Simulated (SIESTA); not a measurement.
**Energy of TiGa along an even scaling of the cell**

System: TiGa (P4/mmm, 2 atoms in the cell).
Method: Kohn-Sham DFT of a periodic cell, PBE, PseudoDojo 0.4 standard, converted to PSML, no spin polarisation (SIESTA 5.4.2).

The 7 runs differ only in the geometry, by an even scaling of the cell at fixed fractional positions. The structure derives from a Materials Project entry.

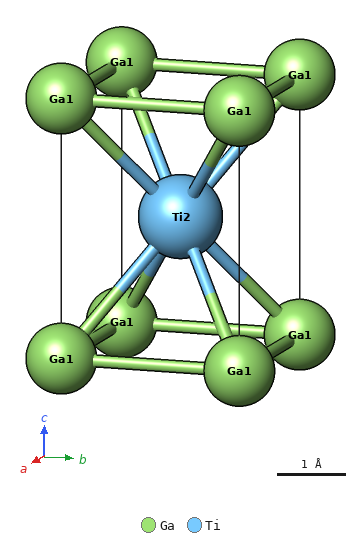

Figure 1. The structure of run 4 (ball-and-stick view of the cell of the calculation, seen slightly off an axis; atoms are numbered from 1 in the order of the input).

**Input file of run 4**
```
SystemName                      TiGa
SystemLabel                     TiGa
NumberOfSpecies                 2
NumberOfAtoms                   2
%block ChemicalSpeciesLabel
  1  31 Ga
  2  22 Ti
%endblock ChemicalSpeciesLabel
%include structure.fdf

%block kgrid.MonkhorstPack
    9   0   0  0.0
    0   9   0  0.0
    0   0   7  0.0
%endblock kgrid.MonkhorstPack
XC.Functional                   GGA
XC.Authors                      PBE
PAO.BasisSize                   DZP
PAO.EnergyShift                 0.002 Ry
Mesh.Cutoff                     800 Ry
OccupationFunction              FD
ElectronicTemperature           0.05 eV
MaxSCFIterations                120
SCF.MustConverge                false
SCF.Mixer.Method                Pulay
SCF.Mixer.Weight                0.25
SCF.Mixer.History               8
SCF.DM.Tolerance                5.0e-05
SCF.H.Tolerance                 1.0e-03 eV
WriteForces                     true
Charge.Mulliken                 end
%block PAO.Basis
  Ga 4
  n=4 0 2
    6.858 0.000
  n=4 1 2
    9.500 0.000
  n=3 2 1
    3.752
  n=4 2 1
    9.500
%endblock PAO.Basis
```

**File structure.fdf of run 4**
```
LatticeConstant                 1.0 Ang
%block LatticeVectors
     2.7959607906     0.0000000000     0.0000000000
     0.0000000000     2.7959607906     0.0000000000
     0.0000000000     0.0000000000     3.9528880200
%endblock LatticeVectors
AtomicCoordinatesFormat         Fractional
%block AtomicCoordinatesAndAtomicSpecies
     0.0000000000     0.0000000000     0.0000000000  1  Ga
     0.5000000000     0.5000000000     0.5000000000  2  Ti
%endblock AtomicCoordinatesAndAtomicSpecies
```

Command:
```bash
siesta < TiGa.fdf > TiGa.out 2>&1
```

Lattice vectors (Å) and fractional positions of run 4:
```
   2.795961    0.000000    0.000000
   0.000000    2.795961    0.000000
   0.000000    0.000000    3.952888
Ga  0.000000  0.000000  0.000000
Ti  0.500000  0.500000  0.500000
```

Run 3 differs from it as follows:
```diff
-     2.7959607906     0.0000000000     0.0000000000
-     0.0000000000     2.7959607906     0.0000000000
-     0.0000000000     0.0000000000     3.9528880200
+     2.7771953877     0.0000000000     0.0000000000
+     0.0000000000     2.7771953877     0.0000000000
+     0.0000000000     0.0000000000     3.9263577708
```

**Results, with one run withheld**

```csv
run,volume per atom (Å³),"free energy per atom, from the lowest run given (meV)",pressure (GPa)
1,14.524,47.44,12.63
2,14.833,26.83,8.88
3,15.142,?,?
4,15.451,3.71,3.33
5,15.760,0.00,0.53
6,16.069,1.39,−1.80
7,16.378,6.64,−3.58
```

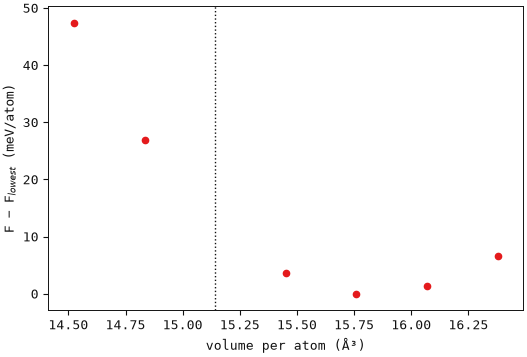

Figure 2. Free energy per atom of the runs given; the dotted line marks run 3.

Fit the runs given and predict run 3.

A cubic polynomial in V^(−2/3) (the Birch–Murnaghan form), fitted to the 6 runs given, misses them by at most 0.13 meV per atom. With x = V^(−2/3) − 0.16100 Å⁻², it reads F = 3.1438 + 2607.1 x + 5.3686e+05 x² − 3.4454e+05 x³ (meV per atom). At run 3 it gives 12.41 meV per atom, and the run itself gives 12.68. The slope of the fit gives a pressure −dF/dV of 5.95 GPa there, and the run prints 5.95 GPa. The fit has its minimum at 15.836 Å³ per atom, where V d²F/dV² gives 122 GPa. Cell shape and fractional positions are held, so this is the stiffness under even scaling; the relaxed bulk modulus wasn't computed.

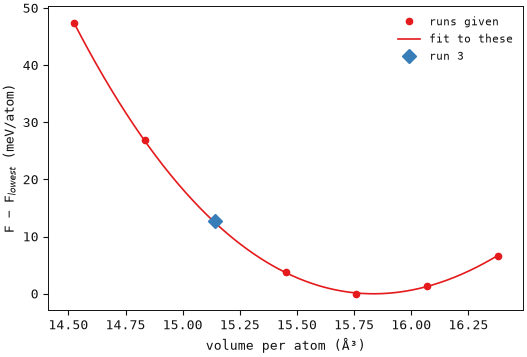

Figure 3. The fit and the withheld run.

**Some lines of the output (run 3)**
```
[...]
outcell: Cell volume (Ang**3)        :     30.2833
stepf: Fermi-Dirac step function
siesta: Etot    =     -3696.274445
siesta: FreeEng =     -3696.280334
        iscf     Eharris(eV)        E_KS(eV)     FreeEng(eV)     dDmax    Ef(eV) dHmax(eV)
siesta: E_KS(eV) =            -3696.5546
siesta: E_KS - E_eggbox =     -3696.5546
siesta: Etot    =     -3696.554561
siesta: FreeEng =     -3696.565779
siesta:         Fermi =      -6.972671
siesta: Cell volume =         30.283268 Ang**3
    Orbital volume contribution        =           3.621228 eV
```

Notes: Points of doubt noted for this run: mulliken charges of long orbitals. With a small basis of atomic orbitals these values can differ much from converged plane-wave results.

Time and hardware: 7 timed runs behind this (PBE single point; inputs of 2 atoms) needed 2.6 to 2.8 min of wall time each (median 2.7 min), on one thread of Arm Neoverse V1. The hosts were shared with other jobs.
